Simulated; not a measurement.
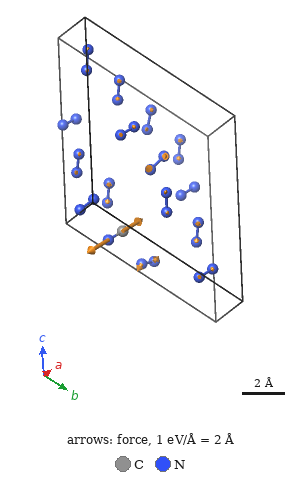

Starting geometry of a defect cell of composition CN31 (cell charge −1) with the computed forces as orange arrows. Style: ball-and-stick. Shown: the cell of the calculation (origin shifted), from a free direction.

Case: C on a N site (f), charge -1, atoms relaxed at the host's cell.

The calculation used an electronic-structure code, DFT PBE+D3(BJ), scalar-relativistic, plane waves, PAW.

The input:
```yaml
crystal:
  lattice:
    - [0.0, 8.1886408874, -5.3249606346]
    - [0.0, -8.1886408874, -5.3249606346]
    - [-8.1886408874, 0.0, 5.3249606346]
  atoms:
    - { symbol: C, position: [0.0, 0.0378900328, 0.0378900328] }
    - { symbol: "N", position: [0.7449659029, 0.2943183268, 0.0392842297] }
    - { symbol: "N", position: [0.2553112955, 0.7993141224, 0.0546254179] }
    - { symbol: "N", position: [0.5, 0.5500229066, 0.0500229066] }
    - { symbol: "N", position: [0.2550340971, 0.2943183268, 0.5493524239] }
    - { symbol: "N", position: [0.5, 0.0522945143, 0.5522945143] }
    - { symbol: "N", position: [0.0, 0.5445658177, 0.5445658177] }
    - { symbol: "N", position: [0.7446887045, 0.7993141224, 0.5440028268] }
    - { symbol: "N", position: [0.7001440527, 0.998130971, 0.2028462691] }
    - { symbol: "N", position: [0.4565620144, 0.2586949735, 0.2063235279] }
    - { symbol: "N", position: [0.9476285544, 0.7497615135, 0.2063235279] }
    - { symbol: "N", position: [0.2047152981, 0.5027022164, 0.2028462691] }
    - { symbol: "N", position: [0.9509586607, 0.2457678836, 0.701158063] }
    - { symbol: "N", position: [0.2042564746, 1.0027277468, 0.7033444692] }
    - { symbol: "N", position: [0.7006167225, 0.4990879947, 0.7033444692] }
    - { symbol: "N", position: [0.4553901793, 0.7501994022, 0.701158063] }
    - { symbol: "N", position: [0.0, 0.4494336638, 0.4494336638] }
    - { symbol: "N", position: [0.7556924406, 0.704819547, 0.4605119875] }
    - { symbol: "N", position: [0.2283769147, 0.2029931661, 0.4313700809] }
    - { symbol: "N", position: [0.5, 0.9571661852, 0.4571661852] }
    - { symbol: "N", position: [0.2443075594, 0.704819547, 0.9491271064] }
    - { symbol: "N", position: [0.5, 0.4548981599, 0.9548981599] }
    - { symbol: "N", position: [0.0, 0.9366929917, 0.9366929917] }
    - { symbol: "N", position: [0.7716230853, 0.2029931661, 0.9746162514] }
    - { symbol: "N", position: [0.7952847019, 0.998130971, 0.2979869183] }
    - { symbol: "N", position: [0.5446098207, 0.2457678836, 0.2948092229] }
    - { symbol: "N", position: [0.0490413393, 0.7501994022, 0.2948092229] }
    - { symbol: "N", position: [0.2998559473, 0.5027022164, 0.2979869183] }
    - { symbol: "N", position: [0.0523714456, 0.2586949735, 0.8021329591] }
    - { symbol: "N", position: [0.2993832775, 1.0027277468, 0.7984712722] }
    - { symbol: "N", position: [0.7957435254, 0.4990879947, 0.7984712722] }
    - { symbol: "N", position: [0.5434379856, 0.7497615135, 0.8021329591] }
  host:
    lattice:
      - [4.0943204437, 0.0, 0.0]
      - [0.0, 4.0943204437, 0.0]
      - [0.0, 0.0, 5.3249606346]
    atoms:
      - { symbol: "N", position: [0.9048715055, 0.9048715055, 0.0] }
      - { symbol: "N", position: [0.5951284945, 0.4048715055, 0.5] }
      - { symbol: "N", position: [0.0951284945, 0.0951284945, 0.0] }
      - { symbol: "N", position: [0.4048715055, 0.5951284945, 0.5] }
total_charge: -1
basis:
  ecutwfc: 420
  xc_grid: 2
kpoints:
  mp_grid: { grid: [2, 2, 2], shift: [0.5, 0.5, 0.5] }
hamiltonian:
  xc: pbe
  dispersion: d3bj
scf:
  occupations: { method: gaussian, width: 0.01 }
output:
  forces: true
  stress: false
  eigenvalues: true
  charged_corrections:
    defect_position: [0.0, 0.04756425, 0.04756425]
    epsilon: [[1.6577, 0.0, 0.0], [0.0, 1.6577, 0.0], [0.0, 0.0, 1.5184]]
relax:
  adjacent_minimum: "off"
  f_tol: 0.025
  max_steps: 45
```

Run as
```bash
dft run input.yaml --threads 4 --pin off --max-ram 6144MiB --backend cpu --events-out ev --progress --plain --runs-dir out
```

What follows when this structure is relaxed?

Answer. It isn't relaxed: the largest force vector, on N23, is 0.88 eV/Å. The final displacements have little in common with the starting forces (cosine between the two patterns 0.24). The largest moves, 0.32 Å, are those of N19 and N24. N19 goes along [1 0 1]. By element the largest moves are N 0.32 Å, C 0.02 Å. The lattice vectors keep their values. Near-neighbour distances that change, for instance: C1–N23 1.172 → 1.180 Å. The energy falls by 0.148 eV per cell of the calculation in 6 accepted moves (10 points after the start). The largest force component goes from 0.62 to 0.0022 eV/Å. The line search rejected the trial steps at points 1, 7 of the run, counted from 0. 2 steps only repeated the SCF at the same geometry. The forces were under the threshold at step 5 (counted from 0), but the run went on from there.

Limits of the set-up: the cell is charged, on a uniform background, and energies carry no finite-size correction.

The PBE+D3(BJ) relaxation behind this (32 atoms in its input) took 2.8 min of wall time on 4 threads (processor not recorded). The program was a development build.
